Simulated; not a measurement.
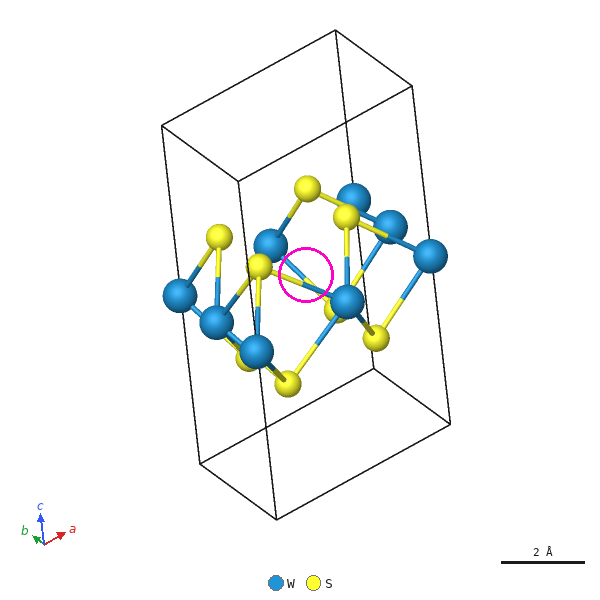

This ball-and-stick model is shown slightly off an axis. The supercell is outlined; an atom on or near a face, edge or corner is repeated at each equivalent position. The host is WS2, in a cell of 12 sites, and the cell is neutral. A ring marks the defect's site.

Name the defect and give its surroundings.

A tungsten vacancy. Around the empty site lie six S at about 2.4 Å.

Theory: DFT PBE, scalar-relativistic, plane waves, PAW. Numerical settings: a 420 eV plane-wave basis, 3×3×3 k-mesh, Gaussian smearing of 0.01 eV, collinear spins.

Does the defect leave unpaired spin?

Yes, a net moment of 1.3 μB per cell in this solution, though bands are partly filled on the k-mesh, so it needn't be a moment of the defect.

The atoms were relaxed in the host's cell with the program, DFT PBE, scalar-relativistic, plane waves, PAW.

Cost: the PBE relaxation behind this (11 atoms in its input) needed 19 s of wall time on 4 threads of Arm Neoverse V2, with a peak memory of 0.72 GiB. The machine was shared with other jobs. The program was a development build.
